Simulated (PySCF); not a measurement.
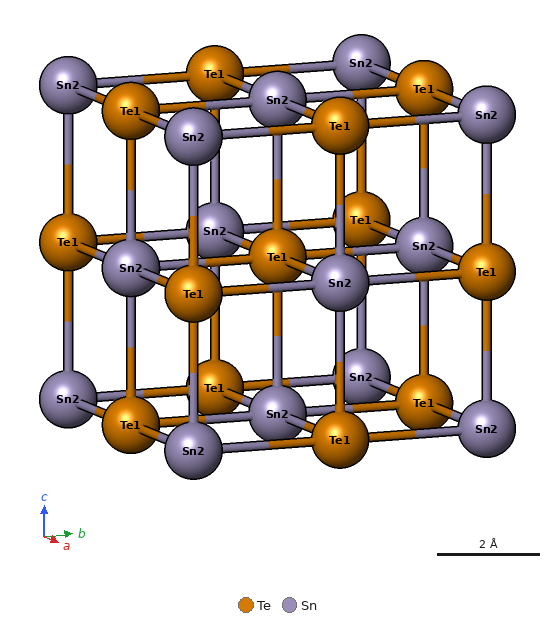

The structure as given in the input (ball-and-stick view of the cell 4 times as large as that of the calculation, set on its symmetry axes, seen slightly off an axis; atoms are numbered from 1 in the order of the input). An atom can appear more than once, as a periodic image. Near neighbours in the periodic cell (some may lie outside the picture): Te has 6 Sn at 3.15 Å; Sn has 6 Te at 3.15 Å.

SnTe: single-point calculation

The run: single-point calculation of SnTe (Fm-3m, 2 atoms in the cell). Method and program: Kohn-Sham DFT of a periodic cell in Gaussian orbitals, LDA, DZVP-MOLOPT-SR/GTH-PBE, no spin polarisation (PySCF 2.14.0).

The structure derives from an entry of the Crystallography Open Database. It belongs to a series of runs on one base structure; here: volume scaled by 1.0.

Log:
```
Discarded 0 diffused primitive functions, 0 contracted functions
time reversal: False
k-points in IBZ                         weights
  0:  0.000000,  0.000000,  0.000000    1/125
  1:  0.600000,  0.600000, -0.000000    6/125
  2:  0.600000,  0.600000,  0.600000    8/125
  3:  0.800000,  0.400000,  0.400000    12/125
  4:  0.800000,  0.600000,  0.400000    24/125
  5:  0.800000,  0.800000,  0.000000    6/125
  6:  0.800000,  0.800000,  0.200000    24/125
  7:  0.800000,  0.800000,  0.400000    24/125
  8:  0.800000,  0.800000,  0.600000    12/125
  9:  0.800000,  0.800000,  0.800000    8/125

******** <class 'pyscf.pbc.scf.smearing.SmearingKsymAdaptedKRKS'> ********
method = SmearingKsymAdaptedKRKS
initial guess = minao
damping factor = 0
level_shift factor = 0
DIIS = <class 'pyscf.scf.diis.CDIIS'>
diis_start_cycle = 1
diis_space = 8
diis_damp = 0
SCF conv_tol = 1e-07
SCF conv_tol_grad = None
SCF max_cycles = 60
direct_scf = True
direct_scf_tol = 1e-13

******** PBC SCF flags ********
N kpts (BZ) = 125
N kpts (IBZ) = 10
Exchange divergence treatment (exxdiv) = ewald
    madelung (= occupied orbital energy shift) = 0.07700158766150324
    Total energy shift due to Ewald probe charge = -1/2 * Nelec*madelung = -0.385007938308
DF object = <pyscf.pbc.df.fft.FFTDF object>
XC functionals = LDA_X,LDA_C_PW
small_rho_cutoff = 0
Uniform grid, mesh = [29 29 29]
Set gradient conv threshold to 0.000316228
nelec by numeric integration = 9.999999999999996
init E= -11.5467644529084
    sigma = 0.00183747  Optimized mu = 0.249663141775  entropy = 0.000604858542972
nelec by numeric integration = 10.000000000000009
    Total E(T) = -11.6501471042747  Free energy = -11.6501482156841  E0 = -11.6501476599794
cycle= 1 E= -11.6501471042747  delta_E= -0.103  |g|= 0.149  |ddm|= 7.76
    sigma = 0.00183747  Optimized mu = 0.238251019436  entropy = 0.00168654500627
nelec by numeric integration = 10.00000000000001
    Total E(T) = -11.6508392736236  Free energy = -11.6508423725995  E0 = -11.6508408231116
cycle= 2 E= -11.6508392736236  delta_E= -0.000692  |g|= 0.105  |ddm|= 0.872
    sigma = 0.00183747  Optimized mu = 0.238936666264  entropy = 0.00072608382612
nelec by numeric integration = 10.000000000000005
    Total E(T) = -11.6514751305318  Free energy = -11.6514764646891  E0 = -11.6514757976105
cycle= 3 E= -11.6514751305318  delta_E= -0.000636  |g|= 0.0341  |ddm|= 0.469
    sigma = 0.00183747  Optimized mu = 0.239491935833  entropy = 0.000894028074355
nelec by numeric integration = 10.000000000000009
    Total E(T) = -11.65156639147  Free energy = -11.6515680342197  E0 = -11.6515672128448
cycle= 4 E= -11.65156639147  delta_E= -9.13e-05  |g|= 0.000162  |ddm|= 0.133
    sigma = 0.00183747  Optimized mu = 0.239487434999  entropy = 0.000894837782988
nelec by numeric integration = 10.000000000000009
    Total E(T) = -11.6515663918449  Free energy = -11.6515680360825  E0 = -11.6515672139637
cycle= 5 E= -11.6515663918449  delta_E= -3.75e-10  |g|= 1.53e-06  |ddm|= 0.000541
    sigma = 0.00183747  Optimized mu = 0.239487418171  entropy = 0.000894855369396
```

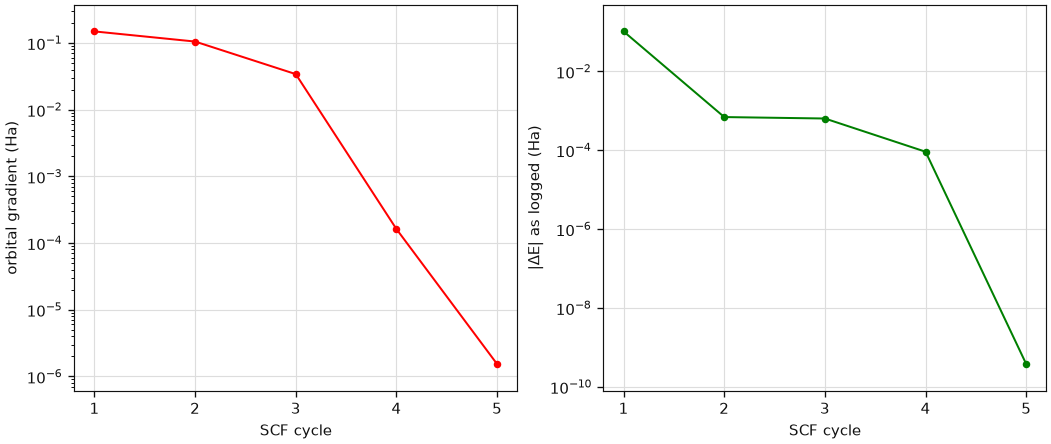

Convergence of the self-consistent field: orbital gradient and size of the energy change against the SCF cycle. The residual falls at every step.

```
nelec by numeric integration = 10.000000000000012
    Total E(T) = -11.6515663918125  Free energy = -11.6515680360824  E0 = -11.6515672139475
Extra cycle  E= -11.6515663918125  delta_E= 3.24e-11  |g|= 1.87e-06  |ddm|= 1.15e-05
converged SCF energy = -11.6515663918125
levels (eV)
k  0.0000  0.0000  0.0000   -6.373 1.785 4.295 4.295 4.295 9.974 9.974 9.974 11.426 11.426
k  0.6000  0.6000 -0.0000   -5.016 -0.268 1.608 2.742 2.742 8.799 11.360 11.360 11.786 15.374
k  0.6000  0.6000  0.6000   -5.285 -1.598 4.496 4.496 6.044 6.979 6.979 7.050 14.514 15.474
k  0.8000  0.4000  0.4000   -4.765 -0.777 0.961 2.932 3.343 9.723 10.043 10.785 12.510 16.828
k  0.8000  0.6000  0.4000   -4.850 -1.084 1.890 1.968 5.166 7.592 10.869 11.009 12.235 14.575
k  0.8000  0.8000  0.0000   -5.947 0.401 3.586 3.586 5.277 7.587 10.148 10.283 10.283 13.940
k  0.8000  0.8000  0.2000   -5.325 -0.883 3.160 3.389 4.105 8.790 9.231 9.665 10.847 16.458
k  0.8000  0.8000  0.4000   -4.955 -1.606 2.394 3.908 4.785 7.783 8.080 10.272 13.774 14.990
k  0.8000  0.8000  0.6000   -5.566 -0.692 2.788 4.725 6.085 6.992 7.090 10.466 12.705 13.004
k  0.8000  0.8000  0.8000   -6.052 0.290 4.330 4.330 5.199 8.463 8.463 8.642 12.231 12.484
Mulliken charges [-0.19353  0.19353]
```

This output came from the following input.

Input file:
```python
import json
import numpy as np
from pyscf.pbc import gto, scf, dft, df

cell = gto.Cell()
cell.basis = {'Sn': 'DZVP-MOLOPT-SR-GTH-q4', 'Te': 'DZVP-MOLOPT-SR-GTH-q6'}
cell.pseudo = {'Sn': 'GTH-PBE-q4', 'Te': 'GTH-PBE-q6'}
cell.fromfile('SnTe.xyz')
cell.ke_cutoff = 50  # hartree
cell.exp_to_discard = 0.02
cell.precision = 1e-08
cell.space_group_symmetry = True
cell.symmorphic = False
cell.max_memory = 5880  # MB
cell.verbose = 4
cell.build()

res = {}
kpts = cell.make_kpts([5, 5, 5], space_group_symmetry=True, time_reversal_symmetry=True)
cell.space_group_symmetry = False  # the mesh holds the operations; no search on the supercells of the integral code
mf = dft.KRKS(cell, kpts, xc='LDA_X,LDA_C_PW')
mf = mf.multigrid_numint()
mf = mf.smearing(sigma=0.00183747, method='fermi')  # hartree
mf.conv_tol = 1e-07
mf.max_cycle = 60

mf.kernel()
res.update(converged=bool(mf.converged), e_tot=mf.e_tot, nelec=cell.nelectron, nao=cell.nao, mesh=list(map(int, cell.mesh)), a=cell.lattice_vectors().tolist(), coords=cell.atom_coords().tolist(),
           mo_energy=[np.real(x).tolist() for x in mf.mo_energy], mo_occ=[np.real(x).tolist() for x in mf.mo_occ])
res.update(e_free=mf.e_free, e_zero=mf.e_zero)
res.update(kpts=kpts.kpts_scaled_ibz.tolist(), weights=kpts.weights_ibz.tolist())
res['parts'] = {k: float(np.real(v)) for k, v in mf.scf_summary.items() if np.isscalar(v)}
json.dump(res, open('results.json', 'w'))
if not mf.converged:
    raise SystemExit('SCF not converged')

print('levels (eV)')
for i, kp in enumerate(res['kpts'][:40]):
    print('k %7.4f %7.4f %7.4f  ' % tuple(kp), ' '.join('%.3f' % (x * 27.211386) for x in res['mo_energy'][i][:10]))

mf = mf.to_khf()  # unfold to the whole mesh
kpts = mf.kpts
# Mulliken populations
dm, s = np.asarray(mf.make_rdm1()), np.asarray(mf.get_ovlp())
sites = cell.aoslice_by_atom()[:, 2:]
tot = np.einsum('kij,kji->i', dm, s).real / len(kpts)
res['mulliken'] = [cell.atom_charge(i) - tot[a0:a1].sum() for i, (a0, a1) in enumerate(sites)]
print('Mulliken charges', np.round(res['mulliken'], 5))
res['done'] = True
json.dump(res, open('results.json', 'w'))
```

File SnTe.xyz:
```
2
Lattice="0.0000000000 3.1508500000 3.1508500000 3.1508500000 0.0000000000 3.1508500000 3.1508500000 3.1508500000 0.0000000000" Properties=species:S:1:pos:R:3 pbc="T T T"
Te     3.1508500000      3.1508500000      3.1508500000
Sn     0.0000000000      0.0000000000      0.0000000000
```

Run as:
```bash
OMP_NUM_THREADS=4 python -u run.py > log
```

Summary:

```tsv
quantity	value
outcome	converged
space group (tolerance 0.01 Å)	Fm-3m (225)
electrons treated	10
free energy	−317.0553 eV
total energy	−317.0553 eV
Fermi energy	6.517 eV
gap on the k-point mesh	0.89 eV
hardware	4 threads of Intel Xeon (Sapphire Rapids), 32 GiB of memory available, shared host
wall time	12 s (CPU time 40 s)
peak memory	1.3 GiB
```
